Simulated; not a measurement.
## Ta2N: band-structure calculation

System: Ta2N (P-31m, 9 atoms in the cell).
Method: DFT PBE, scalar-relativistic, plane waves, PAW, no spin polarisation.

The structure comes from a database or a generator, so it may or may not be a known phase. Figures and captions count atoms from 1; the log counts them from 0 in places.

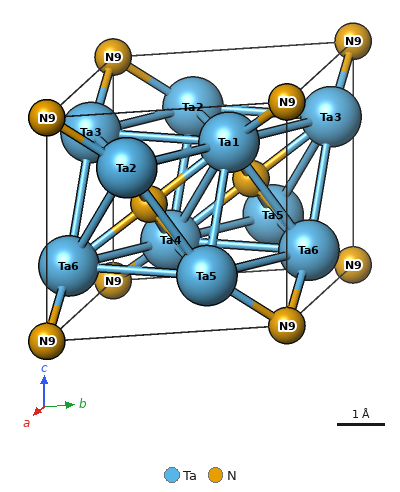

The structure as given in the input (ball-and-stick view of the cell of the calculation, seen slightly off an axis; atoms are numbered from 1 in the order of the input). Near neighbours in the crystal (not all of them lie inside the picture): Ta has 3 N at 2.15 to 2.17 Å and 12 Ta at 3.02 to 3.07 Å; N has 6 Ta at 2.15 to 2.17 Å.

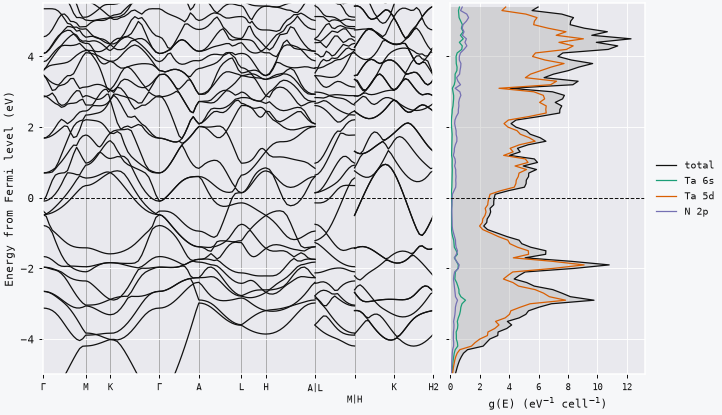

Band structure along Γ–M–K–Γ–A–L–H–A|L–M|H–K–H2 and density of states (projected on Löwdin-orthogonalised atomic shells), with energies from the Fermi level. Bands cross the Fermi level: a metal at this level of theory.

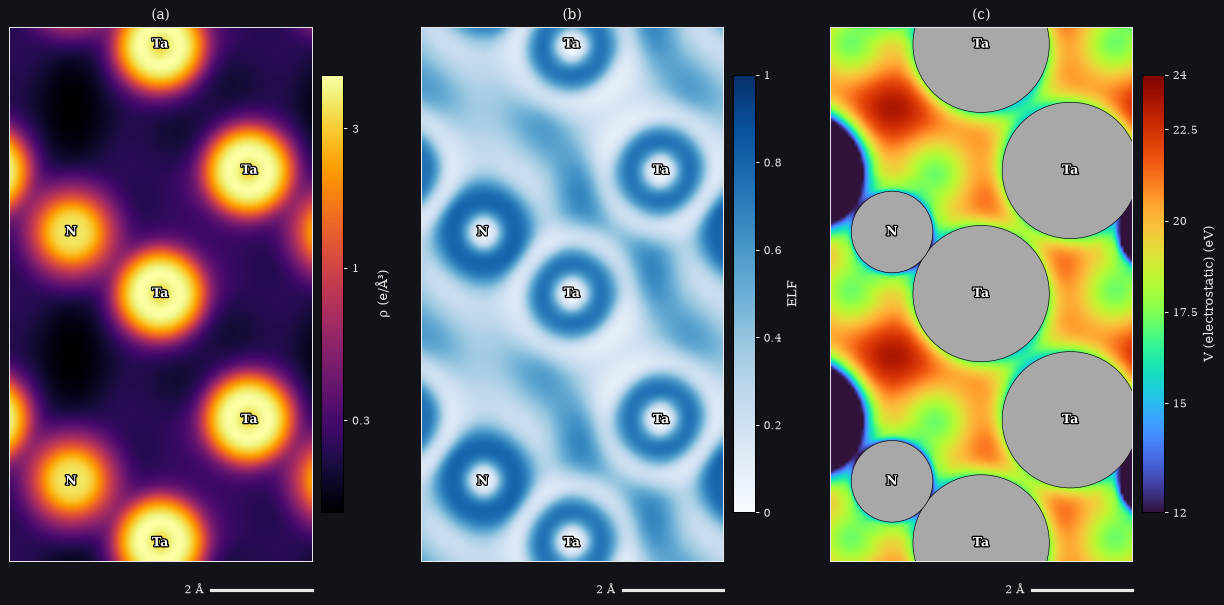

(a) valence charge density (pseudo); (b) ELF; (c) electrostatic potential energy of an electron on the (010) plane of the conventional cell. Grey discs, where drawn, cover atomic cores. The section cuts through Ta and N sites. Ta–N (2.15 Å): ρ at the midpoint is about 0.62 e/Å³; the ELF peaks at about 0.80 in the valence shell of N, 0.6 Å from its nucleus, and drops to about 0.20 between the two atoms; a polar contact without a shared pair, in a metal. Ta–Ta (3.02 Å): ρ at the midpoint is about 0.28 e/Å³; the ELF is about 0.40 at the midpoint (no localised pair between them). Ta–Ta (3.07 Å): ρ at the midpoint is about 0.22 e/Å³; the ELF is about 0.15 at the midpoint (no localised pair between them). Away from the nuclei the density in this plane falls to 0.14 e/Å³ at its lowest. The strong features right at Ta lie inside the PAW spheres (semicore, d or f shells) and say nothing about bonding. Outside the cores the potential energy rises away from the atoms and is highest about 2.1 Å from the nearest atoms; outside the discs it spans about 11 eV, and its zero is arbitrary. The plotted fields are those of the smooth pseudo-waves, so they aren't physical inside the PAW spheres.

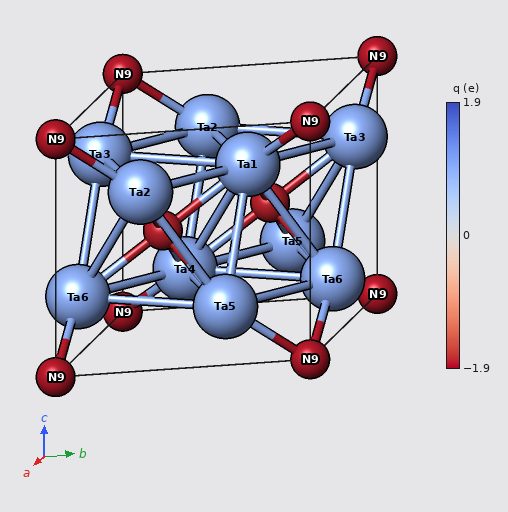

Bader charges, as the colour of each atom (ball-and-stick view of the cell of the calculation, seen slightly off an axis; atoms are numbered from 1 in the order of the input). By element: Ta +0.90 and N −1.82 to −1.79 e.

The input that produced these results follows, with the program's output.

### Input file
```yaml
crystal:
  lattice:
    - [5.3141154645, -2.9e-09, 0.0]
    - [-2.6570577298, 4.6021589924, 0.0]
    - [0.0, 0.0, 4.9555448437]
  atoms:
    - { symbol: Ta, position: [0.6668910026, 0.6668910026, 0.7530151086] }
    - { symbol: Ta, position: [0.0, 0.3331089974, 0.7530151086] }
    - { symbol: Ta, position: [0.3331089974, 0.0, 0.7530151086] }
    - { symbol: Ta, position: [0.3331089974, 0.3331089974, 0.2469848914] }
    - { symbol: Ta, position: [0.0, 0.6668910026, 0.2469848914] }
    - { symbol: Ta, position: [0.6668910026, 0.0, 0.2469848914] }
    - { symbol: "N", position: [0.6666666667, 0.3333333333, 0.5] }
    - { symbol: "N", position: [0.3333333333, 0.6666666667, 0.5] }
    - { symbol: "N", position: [0.0, 0.0, 0.0] }
basis:
  ecutwfc: 420
kpoints:
  mp_grid: { grid: [12, 12, 8] }
  band_path:
    path:
      - [[0.0, 0.0, 0.0], [0.5, 0.0, 0.0], [0.33333333, 0.33333333, 0.0], [0.0, 0.0, 0.0], [0.0, 0.0, 0.5], [0.5, 0.0, 0.5], [0.33333333, 0.33333333, 0.5], [0.0, 0.0, 0.5]]
      - [[0.5, 0.0, 0.5], [0.5, 0.0, 0.0]]
      - [[0.33333333, 0.33333333, 0.5], [0.33333333, 0.33333333, 0.0], [0.33333333, 0.33333333, -0.5]]
    npoints: 14
hamiltonian:
  xc: pbe
scf:
  occupations: { method: gaussian, width: 0.1 }
  n_extra_bands: 22
output:
  forces: true
  stress: true
  eigenvalues: true
  populations: true
  dos: { projected: true, de: 0.02, nscf_kmesh: { grid: [15, 15, 10] } }
  bader: true
  write_density: true
  write_potential: true
  elf: true
  volumetric_format: npy
```

Run as:
```bash
dft run input.yaml --threads 1 --pin off --max-ram 2560MiB --backend cpu --events-out ev --progress --plain --runs-dir out
```

### Output
```
scf.n_extra_bands = 22 over 47 filled bands (N_el = 93.0): the run solves 69 bands
Engine: dft, x86_64-unknown-linux-gnu
Pseudopotentials: kind: paw
Pseudopotential: Ta, paw, valence charge 13, recommended cutoff 420 eV (normal), Ta.paw
Pseudopotential: N, paw, valence charge 5, recommended cutoff 420 eV (normal), N.paw
Functional definition: PBE
  parameter kappa = 0.804
  parameter beta = 0.06672455060314922
  exchange = pbe_x(kappa = kappa, mu = beta*pi^2/3)
  correlation = pbe_c(beta = beta)
Crystal: 9 atoms, lattice volume = 121.195 Å³
Basis set: ecut = 420 eV, 2375 PW (Γ), exchange–correlation on 72×72×72 points (8 copies of the dense FFT grid, shifted against one another)
Bands: 69, of which v1, the nominal top of the filled ones, is band 47 counted from 1 (46 counted from 0)
Symmetry: 12 space group operations
Space group: P-31m (ITA 162), of the structure as read, at distance tolerance 4.9e-5 Å
k-points: 131 of 1152
Non-local potential: Ta, projectors of the file, l = 0: 3, l = 1: 2, l = 2: 2, l = 3: 1
Non-local potential: N, projectors of the file, l = 0: 2, l = 1: 2, l = 2: 1
PAW form: soft (Blöchl's): semilocal exchange-correlation on the pseudo side does not see the compensation charge
PAW one-centre angular grid: Ta, 590 points (default); XC on 64 Gauss nodes
PAW one-centre angular grid: N, 110 points (default); XC on 64 Gauss nodes
Initial density: superposition of atomic densities (neutral atoms: chi_scale 0, normalization atom), corrected by the library's trained network
Initial wavefunctions: pseudopotential atomic-orbital guess
Functional: x = pbe(κ = 0.804, μ = 0.2195149727645171), c = pbe(β = 0.06672455060314922)
SCF iter   1: F=—  HF=-60753.767453 eV  |F-HF|=—  |Δ(HF+E_count)|=         —  Δρ=6.43e-3  dr2=4.51e-2  ethr=1.77e-3  ⟨swp⟩=5.0  Hψ=35089  notcnv=0  defer=419
preconditioner: auto → Kerker (q_TF=auto, 2.611 Å⁻¹)  [metal: Δε(μ)=0.005 eV  Ē_g=9.668 eV  σ=0.100 eV  W_gap=0.03  n_scr=28 (ndim 8)  ℏωp=22.6 eV  f_vac=0.000  D(μ)=2.85/eV (n_scr^D=20)]
SCF iter   2: F=—  HF=-60753.764084 eV  |F-HF|=—  |Δ(HF+E_count)|=   3.37e-3  Δρ=3.86e-3  dr2=1.91e-2  ethr=4.85e-5  ⟨swp⟩=1.0  Hψ=10480  notcnv=0  defer=455
SCF iter   3: F=—  HF=-60753.761557 eV  |F-HF|=—  |Δ(HF+E_count)|=   2.53e-3  Δρ=5.68e-4  dr2=5.13e-4  ethr=2.05e-5  ⟨swp⟩=2.0  Hψ=9596  notcnv=0  defer=455
SCF iter   4: F=—  HF=-60753.761448 eV  |F-HF|=—  |Δ(HF+E_count)|=   1.10e-4  Δρ=1.18e-4  dr2=2.34e-5  ethr=5.52e-7  ⟨swp⟩=2.0  Hψ=9960  notcnv=0  defer=455
SCF iter   5: F=—  HF=-60753.761490 eV  |F-HF|=—  |Δ(HF+E_count)|=   4.25e-5  Δρ=3.53e-5  dr2=1.59e-6  ethr=2.51e-8  ⟨swp⟩=2.0  Hψ=9891  notcnv=0  defer=455
SCF iter   6: F=-60753.761490 eV  HF=-60753.761490 eV  |F-HF|=3.89e-8  |Δ(HF+E_count)|=   1.92e-7  Δρ=6.88e-6  dr2=7.35e-8  ethr=1.08e-10  ⟨swp⟩=12.1  Hψ=63946  notcnv=0
SCF 1 converged in 6 iterations: F = -60753.761490 eV  dr2 = 7.35e-8
  greatest PAW one-centre occupation: 0.999 electrons in one spin orbital (limit 2), on the Ta atom at site 4 (counted from 0), in its partial waves of l = 0
NSCF: frozen V_eff on 143 k-points
NSCF: frozen V_eff on 238 k-points
SCF converged after 6 iterations
Free energy (F): -60753.761490 eV
Harris-Foulkes:  -60753.761490 eV  (|F-HF|=3.89e-8)
Internal energy: -60753.747307 eV  (E = F + TS)
E sigma→0 (E₀):  -60753.754399 eV
Entropy (-TS):   -0.014183 eV (-1.576 meV/atom)
Fermi energy:    19.669400 eV
--- Per-component energies (eV) ---
  E_band       = -521.463695
  E_kinetic    = 2595.988800
  E_local      = -3680.498938  (includes V_loc(G=0)·N_el)
  E_nonlocal   = 221.620522
  E_hartree    = 1268.941641
  E_xc         = -1495.156329
  E_vxc        = -1459.181551  (∫ρ·V_xc dr)
  E_paw        = -50762.615330  (= ΣΔE_a)
  E_vpaw       = -737.275065  (= ΣTr[D̂ρ^β])
  E_aug_tail   = 0.001299  (compensation charges beyond the density's cutoff)
  E_ewald      = -8902.028973
  E_smearing   = -0.014183  (= −TS)
  E_closure    = 0.000000  (closes the sum)
  Σ components = -60753.761490   (vs F -60753.761490, Δ=0.00e0)
--- Forces (eV/Å), atoms counted from 1 ---
  atom   1  Ta    -0.00030010    -0.00051979    -0.00031818
  atom   2  Ta    -0.00030010     0.00051979    -0.00031818
  atom   3  Ta     0.00060020    -0.00000000    -0.00031818
  atom   4  Ta     0.00030010     0.00051979     0.00031818
  atom   5  Ta     0.00030010    -0.00051979     0.00031818
  atom   6  Ta    -0.00060020     0.00000000     0.00031818
  atom   7  N     -0.00000000     0.00000000     0.00000000
  atom   8  N      0.00000000    -0.00000000    -0.00000000
  atom   9  N     -0.00000000    -0.00000000     0.00000000
  max |Σ_I F_I| component: 2.79e-17 eV/Å
--- Stress (GPa, compression-positive) ---
        0.024354       0.000000      -0.000000
        0.000000       0.024354       0.000000
       -0.000000       0.000000       0.038006
  P = ⅓ Tr σ = 0.0289 GPa (0.289 kbar)
--- Band table (eV; the first three rows and the last of 131) ---
  k-point 0: bands = ["-48.7706", "-48.6994", "-48.6868", "-48.6868", "-48.6864", "-48.6864", "-16.0242", "-15.6565", "-15.5044", "-15.5044", "-15.4849", "-15.4849", "-15.4369", "-15.3645", "-15.3315", "-15.2427", "-15.2427", "-15.2196", "-15.2196", "-14.9726", "-14.9726", "-14.8754", "-14.8754", "-14.8283", "1.9426", "3.3214", "3.8802", "11.1809", "12.5005", "12.5005", "12.7667", "12.7667", "13.4113", "13.4113", "13.5261", "13.6988", "13.8190", "16.5462", "17.0199", "17.0199", "17.7056", "17.7056", "18.0058", "18.8849", "19.1909", "19.1909", "19.2924", "19.5721", "19.5721", "20.3722", "20.3722", "21.3568", "21.3568", "22.5267", "22.5583", "23.1543", "23.1543", "23.2725", "23.2725", "23.5226", "23.7537", "23.7537", "24.2265", "25.0202", "25.5247", "25.6412", "25.6412", "26.9946", "28.6886"]
  k-point 1: bands = ["-48.7679", "-48.7021", "-48.6870", "-48.6870", "-48.6862", "-48.6862", "-15.9950", "-15.6449", "-15.5910", "-15.5910", "-15.4231", "-15.4231", "-15.4221", "-15.3824", "-15.3438", "-15.2830", "-15.2830", "-15.1596", "-15.1596", "-14.9650", "-14.9650", "-14.8749", "-14.8749", "-14.8605", "2.0170", "3.3270", "3.8085", "11.2272", "12.0851", "12.0851", "13.1278", "13.1278", "13.3023", "13.4483", "13.4483", "13.5059", "14.3163", "16.6323", "17.0973", "17.0973", "17.6972", "17.6972", "17.9530", "18.7583", "18.9578", "18.9578", "19.2721", "19.7731", "19.7731", "20.5919", "20.5919", "21.2879", "21.2879", "22.1512", "22.5759", "23.0597", "23.0597", "23.2705", "23.2705", "23.8022", "23.8414", "23.8615", "23.8615", "24.8656", "25.5429", "25.5429", "25.9403", "26.8261", "28.1545"]
  k-point 2: bands = ["-48.7603", "-48.7098", "-48.6873", "-48.6873", "-48.6859", "-48.6859", "-15.9128", "-15.6750", "-15.6750", "-15.6121", "-15.4432", "-15.4380", "-15.4380", "-15.3787", "-15.3710", "-15.2530", "-15.2530", "-15.1047", "-15.1047", "-14.9485", "-14.9485", "-14.9481", "-14.8702", "-14.8702", "2.2275", "3.3405", "3.6044", "11.3552", "11.6539", "11.6539", "12.9234", "13.1655", "13.1655", "13.4578", "13.8037", "13.8037", "14.9985", "16.8625", "17.2632", "17.2632", "17.7186", "17.7186", "17.8317", "18.4258", "18.6337", "18.6337", "19.0752", "20.0729", "20.0729", "21.0509", "21.0509", "21.2701", "21.2701", "21.4217", "22.6427", "22.6427", "22.7451", "23.2836", "23.2836", "23.4705", "24.1180", "24.1180", "24.2817", "24.7474", "25.3358", "25.3358", "25.7777", "26.4465", "27.4818"]
  k-point 130: bands = ["-48.7218", "-48.7218", "-48.7217", "-48.6843", "-48.6836", "-48.6836", "-15.7805", "-15.7805", "-15.7192", "-15.5191", "-15.4332", "-15.4332", "-15.4129", "-15.4129", "-15.3744", "-15.2107", "-15.1544", "-15.1544", "-15.0958", "-15.0958", "-15.0295", "-14.9104", "-14.8677", "-14.8677", "3.0588", "3.0588", "3.0825", "11.3214", "11.5765", "11.5765", "13.0224", "13.0224", "13.5329", "13.7783", "13.9309", "13.9309", "15.5629", "15.9126", "15.9126", "16.2977", "16.7841", "16.7841", "17.8670", "17.8670", "18.1589", "19.7368", "19.7368", "20.3773", "21.3425", "21.7443", "21.7443", "22.1708", "22.1708", "22.2522", "23.0126", "23.0126", "23.0704", "23.2342", "23.2342", "23.9075", "24.0481", "24.0481", "24.1049", "24.2371", "24.2371", "25.0402", "25.9604", "25.9604", "26.0032"]
--- Löwdin populations: 9 sites ---
  site symbol       q [e]
     0     Ta     12.5780
     1     Ta     12.5780
     2     Ta     12.5780
     3     Ta     12.5780
     4     Ta     12.5780
     5     Ta     12.5780
     6      N      5.6445
     7      N      5.6445
     8      N      5.6092
  spilling = 0.006814 (of n_electrons = 93.000000)
--- Bader charges: 9 sites ---
  site symbol  charge [e]  shift [e]
     0     Ta      0.9007     0.0003
     1     Ta      0.9007     0.0003
     2     Ta      0.9007     0.0003
     3     Ta      0.9007     0.0003
     4     Ta      0.9007     0.0003
     5     Ta      0.9007     0.0003
     6      N     -1.7941     0.0008
     7      N     -1.7942     0.0008
     8      N     -1.8159     0.0001
  estimated error of the sums over rays = 8.2e-4 e
```

### File bader_charges.tsv
```
# site	symbol	x_ang	y_ang	z_ang	partial_charge_e	electrons	volume_ang3	relative_density_drop	shared_charge_e	partial_wave_shift_e
# quadrature_error_electrons = 8.2e-4
0	Ta	1.7720	3.0691	3.7316	0.90073	72.09927	15.38	-	0.90073	0.00027
1	Ta	-0.8851	1.5330	3.7316	0.90068	72.09932	15.38	-	0.90068	0.00027
2	Ta	1.7702	0.0000	3.7316	0.90066	72.09934	15.38	-	0.90066	0.00027
3	Ta	0.8851	1.5330	1.2239	0.90067	72.09933	15.38	-	0.90067	0.00027
4	Ta	-1.7720	3.0691	1.2239	0.90068	72.09932	15.38	-	0.90068	0.00027
5	Ta	3.5439	0.0000	1.2239	0.90072	72.09928	15.38	-	0.90072	0.00027
6	N	2.6571	1.5341	2.4778	-1.79408	8.79408	9.72	-	-1.79408	0.00076
7	N	0.0000	3.0681	2.4778	-1.79418	8.79418	9.72	-	-1.79418	0.00076
8	N	0.0000	0.0000	0.0000	-1.81586	8.81586	9.49	-	-1.81586	0.00008
```

### File populations.tsv
```
# site	symbol	l	j	q
# orbitals = lowdin
# n_electrons = 93.000000
# spilling = 0.006814
0	Ta	0_5S	-	1.955347
0	Ta	0_6S	-	0.687295
0	Ta	1_5P	-	5.986330
0	Ta	2_5D	-	3.949059
1	Ta	0_5S	-	1.955347
1	Ta	0_6S	-	0.687295
1	Ta	1_5P	-	5.986330
1	Ta	2_5D	-	3.949059
2	Ta	0_5S	-	1.955347
2	Ta	0_6S	-	0.687295
2	Ta	1_5P	-	5.986330
2	Ta	2_5D	-	3.949059
3	Ta	0_5S	-	1.955347
3	Ta	0_6S	-	0.687295
3	Ta	1_5P	-	5.986330
3	Ta	2_5D	-	3.949059
4	Ta	0_5S	-	1.955347
4	Ta	0_6S	-	0.687295
4	Ta	1_5P	-	5.986330
4	Ta	2_5D	-	3.949059
5	Ta	0_5S	-	1.955347
5	Ta	0_6S	-	0.687295
5	Ta	1_5P	-	5.986330
5	Ta	2_5D	-	3.949059
6	N	0_2S	-	1.474272
6	N	1_2P	-	4.170186
7	N	0_2S	-	1.474272
7	N	1_2P	-	4.170186
8	N	0_2S	-	1.438471
8	N	1_2P	-	4.170742
```

### Key numbers

- outcome: converged
- space group (tolerance 0.01 Å): P-31m (162)
- electrons treated: 93
- free energy: −60753.7615 eV
- Fermi energy: 19.669 eV
- gap on the k-point mesh: none (metallic)
- pressure: 0.03 GPa
- largest force (length of the vector): 0.001 eV/Å
- hardware: 1 thread of Intel Xeon @ 2.50GHz (Skylake/Cascade Lake), 32 GiB of memory available, shared host
- wall time: 6.4 min
- peak memory: 1.4 GiB

### Notes

Spin–orbit coupling is left out, which matters for Ta. The cell holds an odd number of electrons but the run has no spin polarisation.
